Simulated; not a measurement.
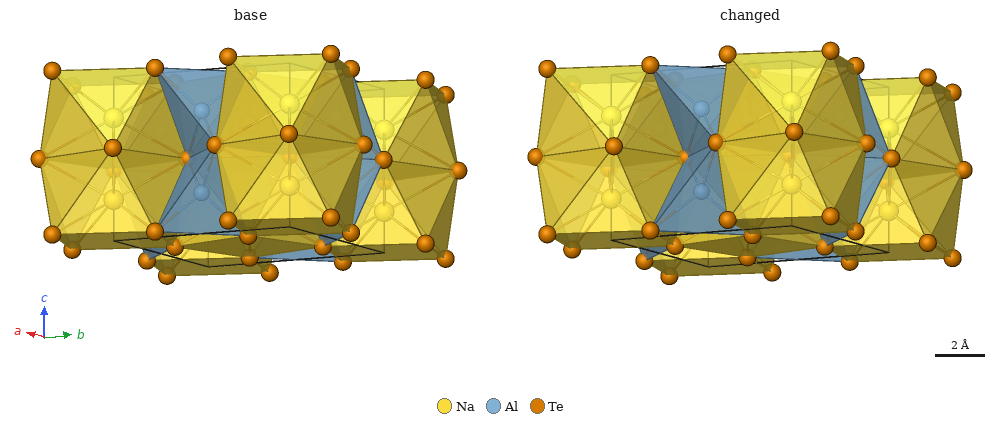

Left: solid NaAlTe2 (set up in I4/mcm) in its unrelaxed database cell. Right: the same structure after one change, at the same scale. A polyhedral model of the conventional cell (2 times the calculation's cell), seen from a free direction. Lengths and directions refer to the drawn axes.

These are results of DFT r2SCAN, scalar-relativistic, plane waves, PAW, not measurements. Settings: plane-wave cutoff 500 eV; k-point mesh 6 × 6 × 6; occupations gaussian; smearing width 0.02 eV; no spin polarisation.

### Which change leads from the left to the right?

The cell is strained by +1.0 % along c and +2.5 % across it (volume +6.2 %) and the Te atoms are displaced by 0.14 Å relative to the cell. No relaxation follows.

### And its effect?

It costs 83.3 meV per atom. Pressure: 0.1 GPa before, −4.0 GPa after. The principal stresses (compression positive) are −3.2 GPa along c and −4.4 GPa across it. The largest forces, 1.5 eV/Å, act on 4 Te atoms of the calculation's cell. The forces point straight back along the displacements (cosine −1.00). The gap on the k-mesh: 1.77 eV before, 1.07 eV after. Some distances before and after: Al–Te 2.643 → 2.806 Å, Na–Te 3.507 → 3.547 Å. The space group stays I4/mcm (No. 140).

Run times: of two timed runs behind this (r2SCAN single point; inputs of 8 atoms), the shorter took 49 s of wall time and the longer 53 s, on one thread of Arm Neoverse V2. Launch command: `dft run input.yaml --threads 1 --pin off --max-ram 2560MiB --backend cpu --events-out ev --progress --plain --runs-dir out`. The hosts were shared with other jobs. The program was a development build.
